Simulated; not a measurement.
# SrMg₂Sb₂: what the fields show

```xyz
5
Lattice="4.7488 0.0000 0.0000 -2.3744 4.1126 0.0000 0.0000 0.0000 7.8749" Properties=species:S:1:pos:R:3 pbc="T T T"
Mg    0.0000    2.7418    4.9419
Mg    2.3744    1.3709    2.9330
Sb    0.0000    2.7418    2.0184
Sb    2.3744    1.3709    5.8565
Sr    0.0000    0.0000    0.0000
```

Space group P-3m1.

Method: DFT, PAW plane waves, PBE.

The density is the valence pseudo-density of a PAW calculation; it isn't the true density close to the nuclei.

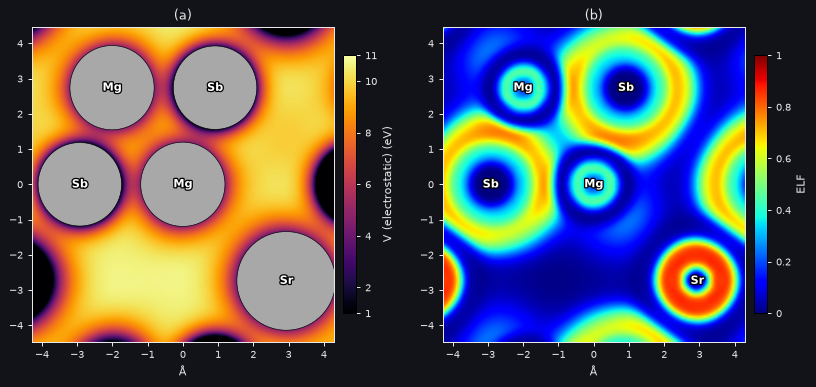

Figure 1. (a) electrostatic potential (local pseudopotential plus Hartree) felt by an electron; (b) electron localisation function on the (110) plane of the conventional cell. Grey discs cover the atomic cores in the potential map.

Read the bonding off the picture.

The section cuts through Mg, Sb and Sr sites. Mg–Sb (2.89 Å): the ELF peaks at about 0.75 in the valence shell of Sb, 1.5 Å from its nucleus, and is about 0.75 at the midpoint. The features right at Sr lie inside the PAW spheres, where the map follows smoothed inner orbitals and isn't to be read closely. Outside the cores the potential energy rises away from the atoms and is highest about 2.7 Å from the nearest atoms; its zero is arbitrary.

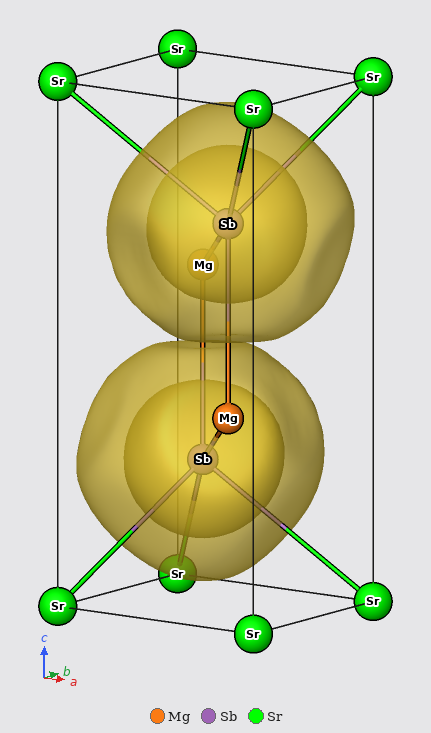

Figure 2. Isosurface of the ELF at 0.55 (yellow), seen slightly off an axis. Core shells and regions of very low density are left out. Sticks mark near contacts.

Where are the electrons localised?

The ELF exceeds this value in two regions wrapped around Sb (the valence shell of each), counted in one cell of 5 atoms. Regions shared between cells count once. Profiles from the grid: Sr–Sb (3.40 Å): the ELF peaks at about 0.65 in the valence shell of Sb, 1.4 Å from its nucleus, and drops to about 0.10 between the two atoms.

How much charge does the calculation move between the atoms?

Electrons move from Mg and Sr towards Sb. Bader charges: Mg +1.47, Sb −2.16 and Sr +1.38 e.

Timing: the run behind this (5 atoms in its input) needed 59 s of wall time on 2 threads of Arm Neoverse N1, with a peak memory of 0.52 GiB. Command: `dft run input.yaml --threads 2 --pin off --max-ram 2560MiB --backend cpu --events-out ev --progress --plain --runs-dir out`. The host was shared, and the program was a development build.
